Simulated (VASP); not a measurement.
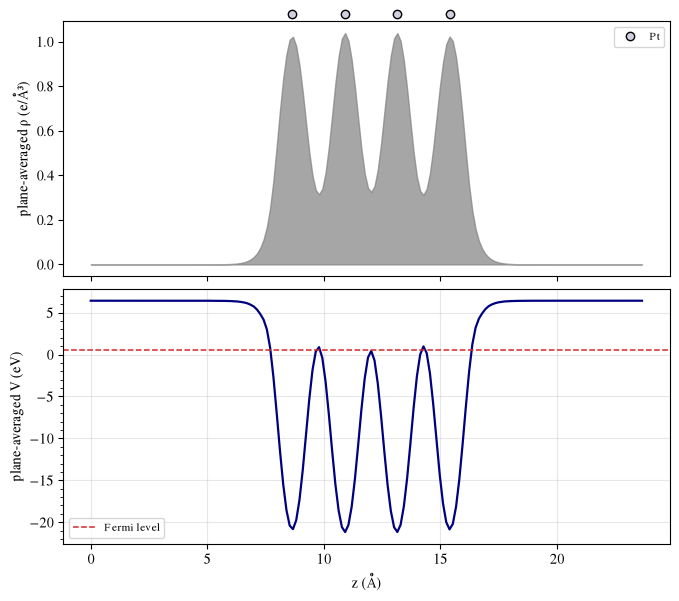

Pt (slab). Plane average of the electrostatic potential (local pseudopotential plus Hartree) felt by an electron and of the valence electron density across the slab. Circles mark the heights of the atoms.

The calculation used Kohn-Sham DFT of a periodic cell, PBEsol, VASP PAW PBE potentials, recommended in VASP 6.6.1.

Core electrons are frozen (PAW), and the valence fields are smoothed inside the atomic spheres.

### How far above the Fermi level of the calculation is the vacuum level?

5.8 eV.

### How thick is the slab, and how wide the vacuum?

The outermost nuclei are 6.8 Å apart, in 4 atomic planes; the rest of the cell's height, 17.0 Å, is vacuum.

The PBEsol single point behind this (4 atoms in its input) took 90 s of wall time on one MPI rank of Intel Xeon 6975P-C (Granite Rapids). Launch command: `mpirun -np 1 vasp_std > vasp.out`. The host was shared, so the time is rough.
